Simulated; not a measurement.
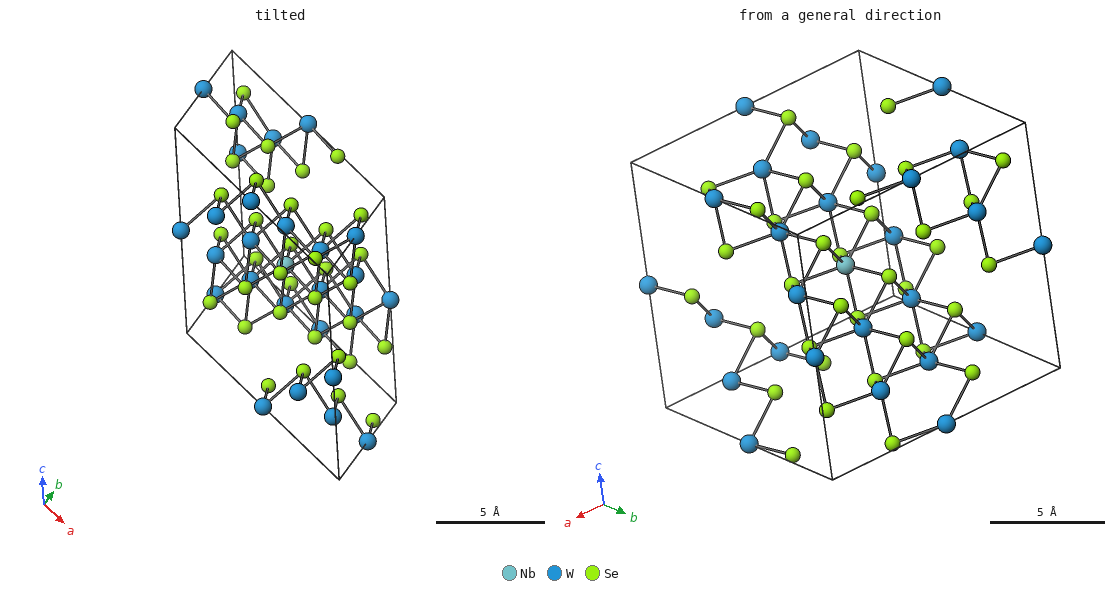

We look at a ball-and-stick model of the crystal slightly off an axis and from a general direction. The wireframe shows the supercell. The host is WSe₂, in a cell of 48 sites, and the cell is neutral.

### Spot the defect.

Niobium on a tungsten site (a substitutional impurity). It is bonded to six Se in a trigonal prismatic arrangement at about 2.5 Å. Some metal-metal contacts may not be counted.

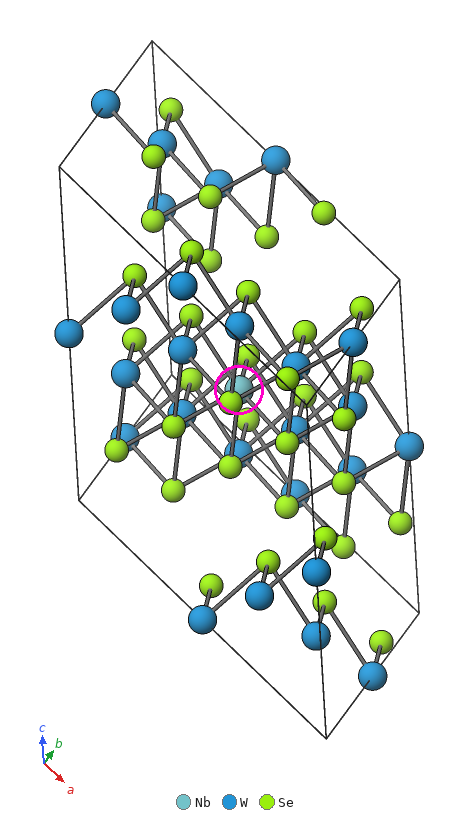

The same cell with a ring at the defect's site.

The cell started as a structure listed in the Materials Project, repeated into a supercell with a point defect put in. Earlier steps of the study may have refined or changed the cell and positions. It was set up as input for a calculation with the program.

Time and hardware: the PBE+D3(BJ) relaxation behind this (48 atoms in its input) was stopped at its time limit after 15 min of wall time on 4 threads of Arm Neoverse V2, with a peak memory of 5.8 GiB. The machine was shared with other jobs. The program was a development build.
